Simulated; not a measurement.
System: Cu, space group P6_3/mmc (No. 194).

The given structure:
```
CELL_PARAMETERS angstrom
2.53050 0.00000 0.00000
-1.26525 2.19148 0.00000
0.00000 0.00000 4.12986
ATOMIC_POSITIONS crystal
Cu 0.33333 0.66667 0.25000
Cu 0.66667 0.33333 0.75000
```

Method: energy, stress and cell of a relaxed crystal along a series of strains, atoms and what the cell freedom names relaxed within the symmetry; stress is positive in compression; plane waves with PAW datasets, Γ-centred k mesh; energies extrapolated to zero smearing. Level: r2SCAN, no spin polarisation.

```csv
setting,value
wave cutoff,500 eV
k mesh,24×24×12
occupations,Gaussian
smearing width,0.1 eV
strain kind,stretch along c with a and b held
cell freedom,"cell held, only c stretched"
```

What does the calculation give for the energy change and stress zz against strain? The strain takes the values −6, −4, −2, 0, 2, 4, 6 %.

The energy rises on both sides of the starting structure, which is therefore a minimum along this path. The energy change is 46.50 meV/atom at strain −6 % and 30.54 meV/atom at 6 %; the lowest computed point is at strain 0 % (0.00 meV/atom). The stress zz falls from 22.66 GPa at strain −6 % to −13.22 GPa at 6 %, and changes sign near 0 %. The solid is metallic at every point.

```
strain (%)  energy change (meV/atom)  stress zz (GPa)
        -6                     46.50            22.66
        -4                     20.28            14.24
        -2                      5.25             6.91
         0                      0.00             0.52
         2                      3.33            -4.96
         4                     13.97            -9.54
         6                     30.54           -13.22
```

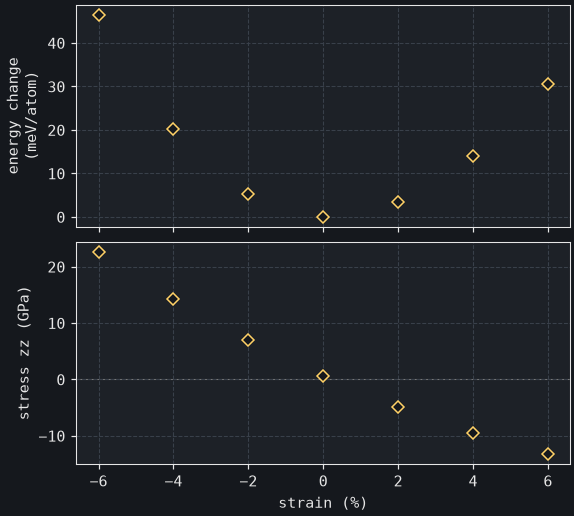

Keep in mind: given cell holds a small stress on this mesh.

Timing: 7 timed runs behind this (r2SCAN single point; inputs of 2 atoms) took 23 to 30 s of wall time each (median 28 s), on one thread of Arm Neoverse V1 or Arm Neoverse V2. Launch command: `dft run input.yaml --threads 1 --pin off --max-ram 2560MiB --backend cpu --events-out ev --progress --plain --runs-dir out`. The hosts were shared, and the program was a development build.
